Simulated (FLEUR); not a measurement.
System: rocksalt SrO, space group Fm-3m (No. 225), 2 atoms in the primitive cell. The cell is scaled uniformly. FLEUR MaX-R8.1 (later development tree); LDA, all-electron, no spin polarisation, no spin-orbit coupling, 9×9×9 k mesh, Fermi-Dirac smearing of 0.05 eV.

At a = 5.133 Å the lowest conduction levels at the points plotted lie 3.85 eV (Γ) and 3.21 eV (the mesh minimum) above the valence top at Γ.

> How does each level move from a = 5.028 Å to a = 5.233 Å?

Γ falls by 0.86 eV and the mesh minimum rises by 0.08 eV. Straight lines against ln V have slopes of −7.2 eV at Γ and +0.6 eV at the mesh minimum.

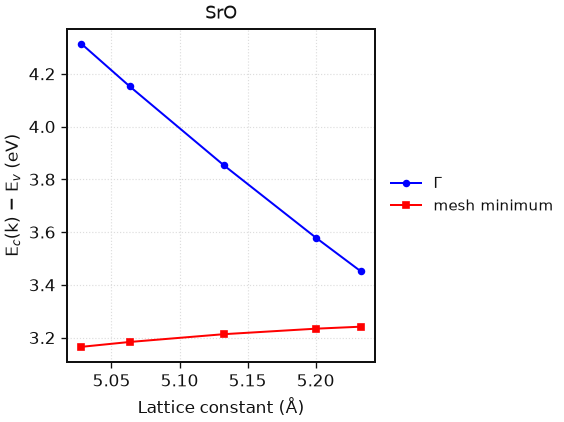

Lowest conduction level at Γ, counted from the valence-band top at Γ, and the lowest one over the whole k mesh (the mesh minimum, which lies off that point).

| cell | Γ (eV) | mesh minimum (eV) |
| --- | --- | --- |
| a = 5.028 Å | 4.31 | 3.17 |
| a = 5.063 Å | 4.15 | 3.18 |
| a = 5.133 Å | 3.85 | 3.21 |
| a = 5.200 Å | 3.58 | 3.23 |
| a = 5.233 Å | 3.45 | 3.24 |

LDA, GGA and most meta-GGA functionals understate gaps.

Wall times with 2 atoms in the input: LDA band structure, 22 s on one thread of Arm Neoverse V2; LDA equation of state (4 runs), 26 to 28 s each on one thread of Intel Xeon Platinum 8259CL (Skylake/Cascade Lake). This isn't a like-for-like benchmark. The hosts were shared, so the times are rough.
